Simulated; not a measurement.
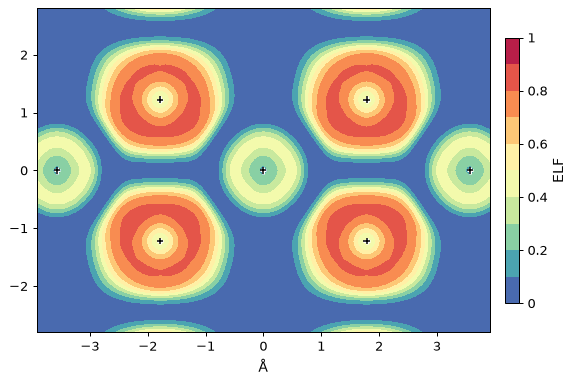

The ELF on a plane through atoms (crosses mark nuclei in the plane).

Computed with DFT, HSE06, plane waves, PAW.

Candidates:
A. CdTe, a = 4.63 Å, b = 4.63 Å, c = 7.60 Å, α = 90.00°, β = 90.00°, γ = 120.00°. Space group P6₃mc; started from the wurtzite prototype, which need not be the ambient phase.
B. BaHfO3, a = 5.77 Å, b = 6.04 Å, c = 4.18 Å, α = 90.00°, β = 90.00°, γ = 90.00°. Space group Cmmm; a cell that goes back to a database of computed crystals (as listed there, or changed since), not necessarily the ambient phase; started from the database structure prototype, which need not be the ambient phase; changed on purpose from its base cell (shear xy strain +4.6%).
C. MgF2, a = 3.57 Å, b = 3.57 Å, c = 4.90 Å, α = 90.00°, β = 90.00°, γ = 90.00°. Space group I4/mmm; started from the fluorite prototype, which need not be the ambient phase; changed on purpose from its base cell (epitaxial xy strain +2.5%); computed pressure about −4 GPa in this cell.

Which system is this?

Candidate C: MgF2 on the (010) plane of the conventional cell, which holds Mg and F. Mg–F (2.16 Å): the ELF peaks at about 0.85 in the valence shell of F, 0.6 Å from its nucleus, and is about 0.20 at the midpoint; an ionic contact with no shared pair.

Cost: 3 timed runs behind this (HSE06 single point; inputs of 3 to 5 atoms) needed 14 to 86 s of wall time each, on 4 threads of Arm Neoverse V1 or Arm Neoverse V2. Launch command: `dft run input.yaml --threads 4 --pin off --max-ram 4608MiB --backend cpu --events-out ev --progress --plain --runs-dir out`. The hosts were shared, so the times are rough. The program was a development build.
